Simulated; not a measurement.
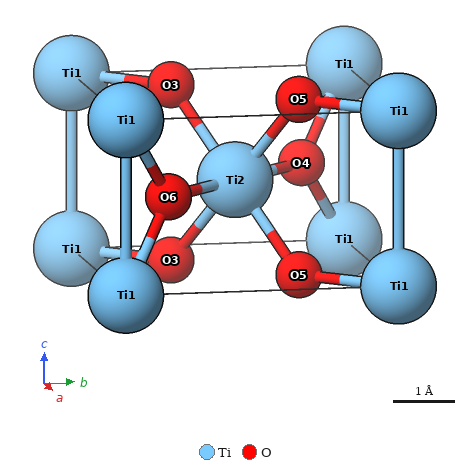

Fig. 1: The input geometry of the first run (ball-and-stick view of the cell of the calculation, seen slightly off an axis; atoms are numbered from 1 in the order of the input). Near neighbours in the crystal (not all of them lie inside the picture): Ti has 6 O at 1.94 to 1.98 Å and 2 Ti at 2.94 Å; O has 3 Ti at 1.94 to 1.98 Å.

**TiO2: a changed input and its effect**

System: TiO2 (Cmmm, 6 atoms in the cell).
Method of the first run: DFT PBEsol, scalar-relativistic, plane waves, PAW, no spin polarisation.

The structure derives from an entry of the Crystallography Open Database. Text and figures count atoms from 1; the logs count them from 0 in places.

**Input file, the first run**
```yaml
crystal:
  lattice:
    - [4.5912476203, 0.0057390595, 0.0]
    - [0.0057390595, 4.5912476203, 0.0]
    - [0.0, 0.0, 2.9389940195]
  atoms:
    - { symbol: Ti, position: [0.0, 0.0, 0.0] }
    - { symbol: Ti, position: [0.5, 0.5, 0.5] }
    - { symbol: O, position: [0.304438744, 0.304438744, 0.0] }
    - { symbol: O, position: [0.195561256, 0.804438744, 0.5] }
    - { symbol: O, position: [0.695561256, 0.695561256, 0.0] }
    - { symbol: O, position: [0.804438744, 0.195561256, 0.5] }
basis:
  ecutwfc: 420
kpoints:
  mp_grid: { grid: [6, 6, 10] }
hamiltonian:
  xc: pbesol
scf:
  occupations: { method: gaussian, width: 0.05 }
output:
  forces: true
  stress: true
  eigenvalues: true
```

Command:
```bash
dft run input.yaml --threads 1 --pin off --max-ram 2560MiB --backend cpu --events-out ev --progress --plain --runs-dir out
```

Hardware: 1 thread of Intel Xeon (Sapphire Rapids), 32 GiB of memory available, shared host.

**Output, shortened to warnings, some set-up lines, iterations and results (the first run)**
```
Basis set: ecut = 420 eV, 1185 PW (Γ), exchange–correlation on 64×64×40 points (8 copies of the dense FFT grid, shifted against one another)
Symmetry: 8 space group operations
k-points: 78 of 360
Initial density: superposition of atomic densities (neutral atoms: chi_scale 0, normalization atom), corrected by the library's trained network
[...]
SCF iter   1: F=—  HF=-7199.649950 eV  |F-HF|=—  |Δ(HF+E_count)|=         —  Δρ=1.96e-2  dr2=2.00e-1  ethr=1.77e-3  ⟨swp⟩=5.1  Hψ=9388  notcnv=0
SCF iter   2: F=—  HF=-7199.615817 eV  |F-HF|=—  |Δ(HF+E_count)|=   3.41e-2  Δρ=9.02e-3  dr2=4.55e-2  ethr=4.17e-4  ⟨swp⟩=2.0  Hψ=4159  notcnv=0  defer=113
SCF iter   3: F=—  HF=-7199.607782 eV  |F-HF|=—  |Δ(HF+E_count)|=   8.03e-3  Δρ=2.62e-3  dr2=3.44e-3  ethr=9.47e-5  ⟨swp⟩=2.0  Hψ=3509  notcnv=0  defer=113
SCF iter   4: F=—  HF=-7199.607166 eV  |F-HF|=—  |Δ(HF+E_count)|=   6.16e-4  Δρ=6.55e-4  dr2=1.93e-4  ethr=7.16e-6  ⟨swp⟩=2.0  Hψ=4298  notcnv=0  defer=113
SCF iter   5: F=—  HF=-7199.607210 eV  |F-HF|=—  |Δ(HF+E_count)|=   4.38e-5  Δρ=1.18e-4  dr2=9.51e-6  ethr=4.02e-7  ⟨swp⟩=2.7  Hψ=3513  notcnv=0  defer=113
SCF iter   6: F=—  HF=-7199.607068 eV  |F-HF|=—  |Δ(HF+E_count)|=   1.42e-4  Δρ=4.77e-5  dr2=1.21e-6  ethr=1.98e-8  ⟨swp⟩=2.0  Hψ=4032  notcnv=0  defer=113
SCF iter   7: F=—  HF=-7199.607068 eV  |F-HF|=—  |Δ(HF+E_count)|=   2.05e-7  Δρ=2.61e-5  dr2=4.27e-7  ethr=2.51e-9  ⟨swp⟩=2.2  Hψ=3853  notcnv=0  defer=113
SCF iter   8: F=-7199.607068 eV  HF=-7199.607068 eV  |F-HF|=2.74e-9  |Δ(HF+E_count)|=   5.44e-8  Δρ=5.86e-6  dr2=2.61e-8  ethr=2.08e-10  ⟨swp⟩=7.1  Hψ=9334  notcnv=0
SCF 1 converged in 8 iterations: F = -7199.607068 eV  dr2 = 2.61e-8
SCF converged after 8 iterations
Free energy (F): -7199.607068 eV
Harris-Foulkes:  -7199.607068 eV  (|F-HF|=2.74e-9)
Internal energy: -7199.607068 eV  (E = F + TS)
E sigma→0 (E₀):  -7199.607068 eV
Fermi energy:    10.052203 eV
--- Per-component energies (eV) ---
  E_band       = -388.992610
  E_kinetic    = 1244.335314
  E_local      = -3071.341492  (includes V_loc(G=0)·N_el)
  E_nonlocal   = 200.170348
  E_hartree    = 1166.311256
  E_xc         = -487.100320
  E_vxc        = -620.062566  (∫ρ·V_xc dr)
  E_paw        = -2648.709528  (= ΣΔE_a)
  E_vpaw       = -474.730145  (= ΣTr[D̂ρ^β])
  E_aug_tail   = 0.010042  (compensation charges beyond the density's cutoff)
  E_ewald      = -3603.702609
  E_core_change = 0.419920  (= ΣΔE_core)
  E_smearing   = -0.000000  (= −TS)
  E_closure    = 0.000000  (closes the sum)
  Σ components = -7199.607068   (vs F -7199.607068, Δ=0.00e0)
--- Forces (eV/Å), atoms counted from 1 ---
  atom   1  Ti     0.00000000     0.00000000     0.00000000
  atom   2  Ti     0.00000000     0.00000000     0.00000000
  atom   3  O     -0.00290027    -0.00290027     0.00000000
  atom   4  O     -0.00306025     0.00306025     0.00000000
  atom   5  O      0.00290027     0.00290027     0.00000000
  atom   6  O      0.00306025    -0.00306025     0.00000000
  max |Σ_I F_I| component: 1.73e-18 eV/Å
--- Stress (GPa, compression-positive) ---
        0.000005      -0.575268       0.000000
       -0.575268       0.000005       0.000000
        0.000000       0.000000      -0.001034
  P = ⅓ Tr σ = -0.0003 GPa (-0.003 kbar)
```

For the second run the input was changed thus:
```diff
+  max_iter: 50
+magnetization:
+  spin_polarized: true
+  initial_magnetization: 40
```

How does the second run compare with the first run?

The energy is the same within 0.01 meV per atom. With spin allowed, the absolute moment of the cell comes to 0.00 μB. The SCF takes 13 iterations against 8. On the same kind of shared host the second run took about 5.1 times as long. The two runs start from different initial densities, which also moves the count.

**Output, shortened to warnings, some set-up lines, iterations and results (the second run)**
```
Warning: where an SCF of this run starts from atoms to list the orders of its open shells, Ti (sites 0, 1, from 0) starts with 2.00 μB on its 3d shell, in the place of the 6.67 μB that the deck gives it: its open shells can hold no more by Hund's first rule. To start from spheres of the given moment, type scf.initial_density.shell_occupations: []
Warning: where an SCF of this run starts from atoms to list the orders of its open shells, O (sites 2, 3, 4, 5, from 0) starts with 2.00 μB on its 2p shell, in the place of the 6.67 μB that the deck gives it: its open shells can hold no more by Hund's first rule. To start from spheres of the given moment, type scf.initial_density.shell_occupations: []
WARN: the starting moments were not kept: the SCF closed with an absolute magnetisation of 5.9e-7 μB, where they sum to 40 μB in size (6 sites). That is at most 0.1 of that sum. Measured as dr2_m measures the in/out step, that magnetisation stands 6.8e-14 eV from none, at or under the dr2_threshold of 1.0e-7 eV: it is no larger than a step whose dr2_m would equal this threshold. The system may …
Basis set: ecut = 420 eV, 1185 PW (Γ), exchange–correlation on 64×64×40 points (8 copies of the dense FFT grid, shifted against one another)
Symmetry: 8 space group operations
k-points: 78 of 360
Initial density: superposition of atomic densities (chi_scale 0.1, normalization cell, long waves kept (reshape's long-wave potential 0.00 eV rms))
[...]
SCF iter   1: F=—  HF=-6757.837993 eV  |F-HF|=—  |Δ(HF+E_count)|=         —  Δρ=4.42e-1 (↑4.27e-1 ↓4.42e-1)  dr2=7.45e1  dr2_m=9.11e1  M=40.000 μB ∫|m|=40.000 μB  β_m=0.30  …
SCF iter   2: F=—  HF=-7190.483096 eV  |F-HF|=—  |Δ(HF+E_count)|=         —  Δρ=3.15e-1 (↑2.76e-1 ↓3.15e-1)  dr2=4.40e0  dr2_m=4.87e1  M=0.033 μB ∫|m|=0.774 μB  β_m=0.30  …
SCF iter   3: F=—  HF=-7193.677212 eV  |F-HF|=—  |Δ(HF+E_count)|=    3.19e0  Δρ=2.24e-1 (↑1.93e-1 ↓2.24e-1)  dr2=3.65e0  dr2_m=2.40e1  M=0.000 μB ∫|m|=0.484 μB  β_m=0.65  …
SCF iter   4: F=—  HF=-7199.666272 eV  |F-HF|=—  |Δ(HF+E_count)|=    5.99e0  Δρ=1.63e-2 (↑1.63e-2 ↓1.36e-2)  dr2=4.31e-1  dr2_m=5.56e-3  M=0.000 μB ∫|m|=0.018 μB  β_m=0.79  …
SCF iter   5: F=—  HF=-7199.578870 eV  |F-HF|=—  |Δ(HF+E_count)|=   8.74e-2  Δρ=4.86e-3 (↑4.86e-3 ↓4.39e-3)  dr2=3.89e-2  dr2_m=2.98e-4  M=0.000 μB ∫|m|=0.006 μB  β_m=0.90  …
SCF iter   6: F=—  HF=-7199.605418 eV  |F-HF|=—  |Δ(HF+E_count)|=   2.65e-2  Δρ=1.95e-3 (↑1.95e-3 ↓1.93e-3)  dr2=1.36e-2  dr2_m=7.52e-6  M=0.000 μB ∫|m|=0.001 μB  β_m=0.95  …
SCF iter   7: F=—  HF=-7199.605803 eV  |F-HF|=—  |Δ(HF+E_count)|=   3.86e-4  Δρ=1.63e-3 (↑1.35e-3 ↓1.63e-3)  dr2=5.34e-3  dr2_m=1.33e-5  M=0.000 μB ∫|m|=0.002 μB  β_m=0.95  …
SCF iter   8: F=—  HF=-7199.606920 eV  |F-HF|=—  |Δ(HF+E_count)|=   1.12e-3  Δρ=6.24e-4 (↑6.24e-4 ↓5.01e-4)  dr2=8.75e-4  dr2_m=6.86e-6  M=0.000 μB ∫|m|=0.001 μB  β_m=0.98  …
SCF iter   9: F=—  HF=-7199.607097 eV  |F-HF|=—  |Δ(HF+E_count)|=   1.77e-4  Δρ=1.69e-4 (↑1.69e-4 ↓1.42e-4)  dr2=6.60e-5  dr2_m=2.32e-7  M=0.000 μB ∫|m|=0.000 μB  β_m=0.99  …
SCF iter  10: F=—  HF=-7199.607068 eV  |F-HF|=—  |Δ(HF+E_count)|=   2.93e-5  Δρ=2.80e-5 (↑2.80e-5 ↓2.66e-5)  dr2=1.95e-6  dr2_m=9.79e-9  M=0.000 μB ∫|m|=0.000 μB  β_m=0.99  …
SCF iter  11: F=—  HF=-7199.607068 eV  |F-HF|=—  |Δ(HF+E_count)|=   5.15e-7  Δρ=6.62e-6 (↑5.74e-6 ↓6.62e-6)  dr2=9.69e-8  dr2_m=1.45e-9  M=0.000 μB ∫|m|=0.000 μB  β_m=1.00  …
SCF iter  12: F=—  HF=-7199.607068 eV  |F-HF|=—  |Δ(HF+E_count)|=   5.65e-8  Δρ=1.96e-6 (↑1.44e-6 ↓1.96e-6)  dr2=8.39e-9  dr2_m=8.59e-11  M=0.000 μB ∫|m|=0.000 μB  β_m=1.00  …
SCF iter  13: F=-7199.607068 eV  HF=-7199.607068 eV  |F-HF|=7.99e-10  |Δ(HF+E_count)|=   1.68e-9  Δρ=6.12e-7 (↑5.97e-7 ↓6.12e-7)  dr2=9.28e-10  dr2_m=4.41e-13  M=0.000 μB …
SCF 1 converged in 13 iterations: F = -7199.607068 eV  dr2 = 9.28e-10
WARN: the starting moments were not kept: the SCF closed with an absolute magnetisation of 5.9e-7 μB, where they sum to 40 μB in size (6 sites). That is at most 0.1 of that sum. Measured as dr2_m measures the in/out step, that magnetisation stands 6.8e-14 eV from none, at or under the dr2_threshold …
SCF converged after 13 iterations
Magnetization: 0.0000 μB (24.0000 up, 24.0000 down)
Absolute magnetization: 0.0000 μB (∫|ρ↑−ρ↓|, with the PAW one-centre terms)
Spin contamination: 0.0000 ħ² per cell (⟨S²⟩ above its minimum at these occupations)
Per-site moments (μB) at R_I (Å): [(-1.0579944252665964e-8, 0.800689462283719), (-1.3361073755441926e-8, 0.8015456100699583), (6.958658589314701e-8, 0.8015456100699583), (6.417873895220479e-8, 0.800689462283719), (6.958658600207391e-8, 0.8015456100699583), (6.417873887107024e-8, 0.800689462283719)]
Free energy (F): -7199.607068 eV
Harris-Foulkes:  -7199.607068 eV  (|F-HF|=7.99e-10)
Internal energy: -7199.607068 eV  (E = F + TS)
E sigma→0 (E₀):  -7199.607068 eV
Fermi energy:    10.052172 eV
--- Per-component energies (eV) ---
  E_band       = -388.994403
  E_kinetic    = 1244.335342
  E_local      = -3071.342627  (includes V_loc(G=0)·N_el)
  E_nonlocal   = 200.170517
  E_hartree    = 1166.312252
  E_xc         = -487.100257
[...]
```

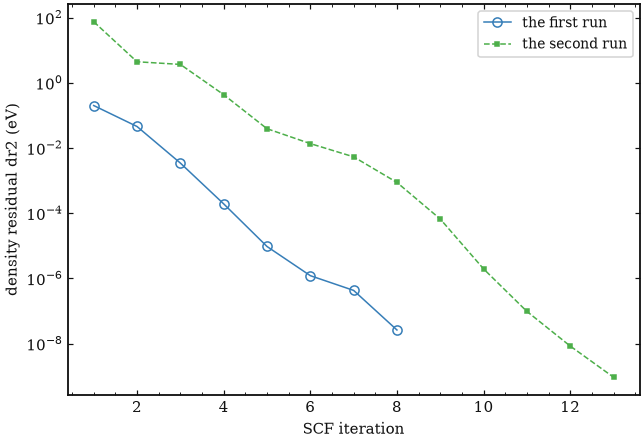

Fig. 2: Convergence of the two runs: density residual dr2 against the SCF iteration. The first run takes 8 iterations in all, and the second run takes 13.

**The two runs side by side**

```tsv
quantity	the first run	the second run
outcome	converged	converged
free energy per atom (eV)	−1199.9345	−1199.9345
gap on the mesh (eV)	1.87	1.87
pressure (GPa)	0.00	0.00
largest force (eV/Å)	0.004	0.004
SCF iterations	8	13
irreducible k-points	78	78
plane waves at Γ	1185	1185
net moment of the cell (μB)	–	0.00
absolute moment of the cell (μB)	–	0.00
wall time (shared host)	5.8 s	30 s
```

For the second run: The input was spoiled on purpose: an impossible spin (`magnetization`). It hardly changed the energy here: the run converged to that of the sound run within 1 meV per atom. Warnings: some starting moments were not kept.
